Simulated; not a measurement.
## AgSbSe₂: an electron-density study

Space group P4/mmm. The cell comes from a database of computed structures, not from a measurement.

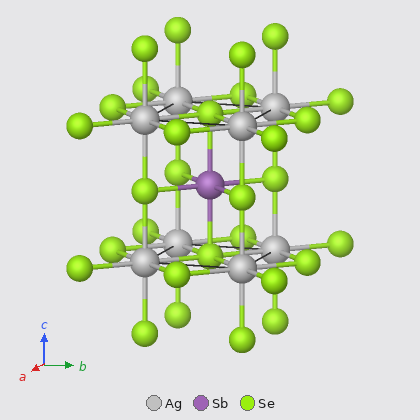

The conventional cell.

Input file:

```
crystal:
  lattice:
    - [4.094801, 0.0, 0.0]
    - [0.0, 4.094801, 0.0]
    - [0.0, 0.0, 5.78015]
  atoms:
    - { symbol: Ag, position: [0.0, 0.0, 0.0] }
    - { symbol: Sb, position: [0.5, 0.5, 0.5] }
    - { symbol: Se, position: [0.0, 0.0, 0.5] }
    - { symbol: Se, position: [0.5, 0.5, 0.0] }
basis:
  ecutwfc: 420
  fft_grid_basis: typed
kpoints:
  mp_grid: { grid: [8, 8, 6] }
hamiltonian:
  xc: pbe
scf:
  occupations: { method: gaussian, width: 0.05 }
output:
  forces: true
  stress: true
  eigenvalues: true
  bader: true
  write_density: true
  volumetric_format: npy
  elf: true
```

Run with:

```sh
dft run input.yaml --threads 1 --pin off --max-ram 2560MiB --backend cpu --events-out ev --progress --plain --runs-dir out
```

The picture shows the conventional cell (a = 4.09 Å, b = 4.09 Å, c = 5.78 Å, α = 90.00°, β = 90.00°, γ = 90.00°).

The calculation used DFT PBE, scalar-relativistic, plane waves, PAW.

Core electrons are frozen (PAW), so the maps are meaningful between the atoms, not at the nuclei.

### 1. Bonding charge

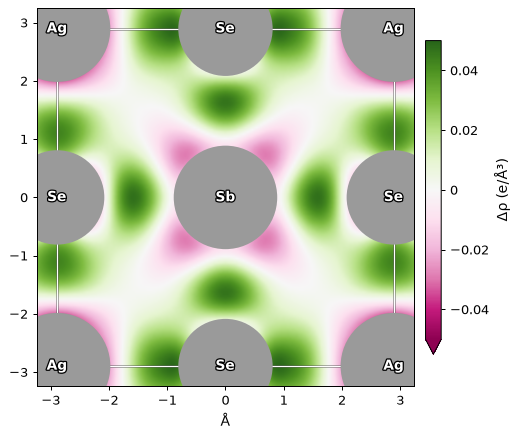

Density of the crystal less the sum of free-atom densities: a map on the (11̄0) plane of the conventional cell, with grey discs over the atomic cores. Cores are masked to 0.9 Å (Ag), 0.9 Å (Sb) and 0.8 Å (Se).

> Describe the bonding charge.

Ag–Se (2.89 Å): Δρ is +0.03 e/Å³ at the midpoint.
- Sb–Se (2.89 Å): Δρ is +0.04 e/Å³ at the midpoint.
- Over the whole cell, outside the masked cores, the largest gain, 0.05 e/Å³, lies 0.9 Å from a selenium nucleus, and the largest loss, 0.04 e/Å³, lies 1.1 Å from an antimony nucleus.
- The rearranged charge, half the integral of |Δρ|, is about 0.14 e an atom.
- Bader charges: Ag +0.34, Sb +0.81 and Se −0.57 e.

### 2. Moving an atom

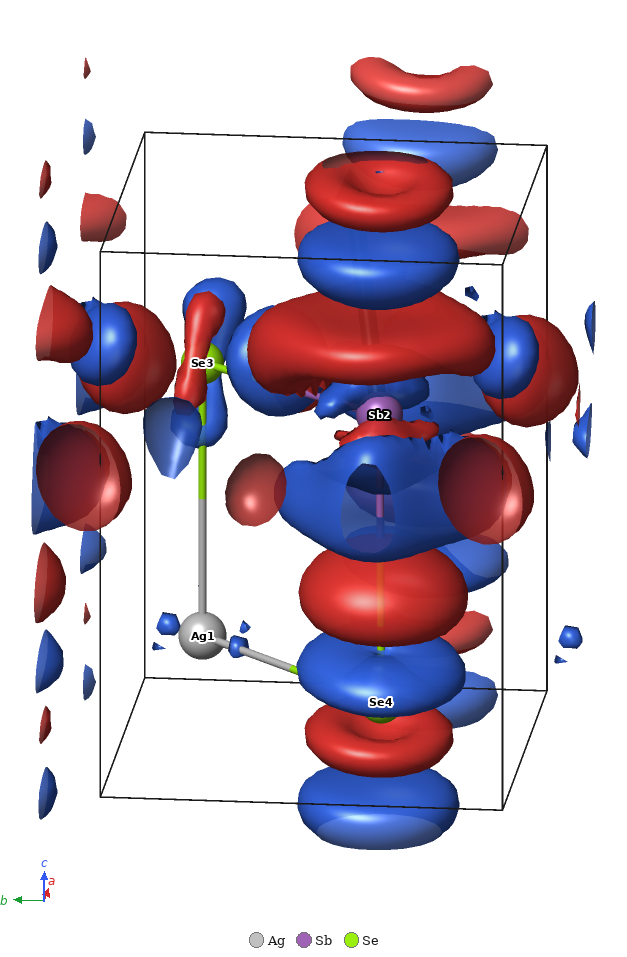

Sb2 was moved by 0.15 Å roughly along [1 0 1] in the axes of the cell drawn (arrow, not to scale). Change of the density less the rigid motion of the neutral atom's own density: blue surfaces at +0.006 and red ones at −0.006 e/Å³, in the cell of the calculation (origin moved) seen at an oblique angle.

> Describe the electronic response.

About 0.11 e is rearranged in the cell. Outside the cores the largest gain, 0.02 e/Å³, lies 1.3 Å from a selenium nucleus and 1.5 Å from an antimony one, and the largest loss, 0.02 e/Å³, lies 1.3 Å from a selenium nucleus and 1.8 Å from an antimony one.

> What restoring force does the calculation give for this move?

The force on it changes by 0.19 eV/Å along the move, in its direction: the position is unstable to this sublattice shift.

### 3. Change of volume

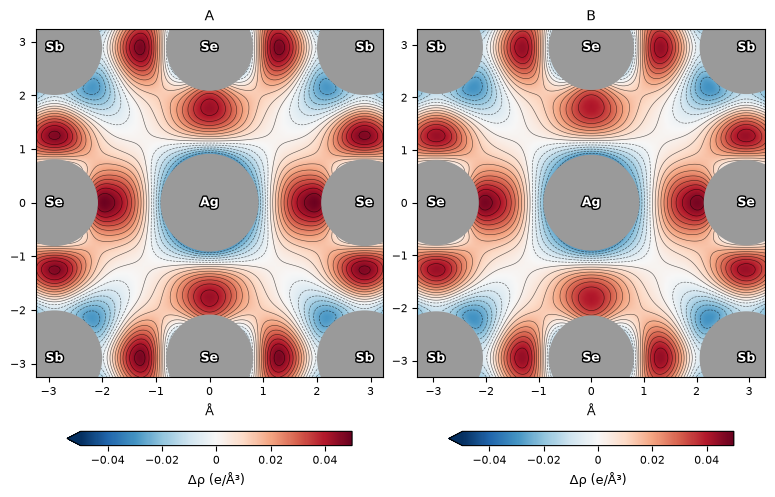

AgSbSe₂: deformation density on the (110) plane of the conventional cell at two volumes, with the same fractional coordinates and one colour scale. Grey discs cover the cores. Panel B has 106 % of the volume of panel A.

> How do bonds, bonding charge and pressure respond to this change of volume?

From A to B, Ag–Se goes from 2.89 to 2.95 Å, and Δρ at its midpoint from +0.030 to +0.028 e/Å³.
- From A to B, Sb–Se goes from 2.89 to 2.95 Å, and Δρ at its midpoint from +0.043 to +0.040 e/Å³.
- The pressure is −0.6 GPa in A and −3.7 GPa in B.
- Bader charges in A: Ag +0.34, Sb +0.81 and Se −0.57 e; in B: Ag +0.35, Sb +0.80 and Se −0.58 e.
- The rearranged charge is 0.14 e an atom in A and 0.14 e in B.

### 4. Putting it together

The two pressures give a mean stiffness −ΔP/Δln V of about 52 GPa over this range, with the atoms held at their fractional positions.

Run times: 3 timed runs behind this (inputs of 4 atoms) needed 23 to 48 s of wall time each, on one thread of Intel Xeon 6975P-C (Granite Rapids). The hosts were shared with other jobs. The program was a development build.
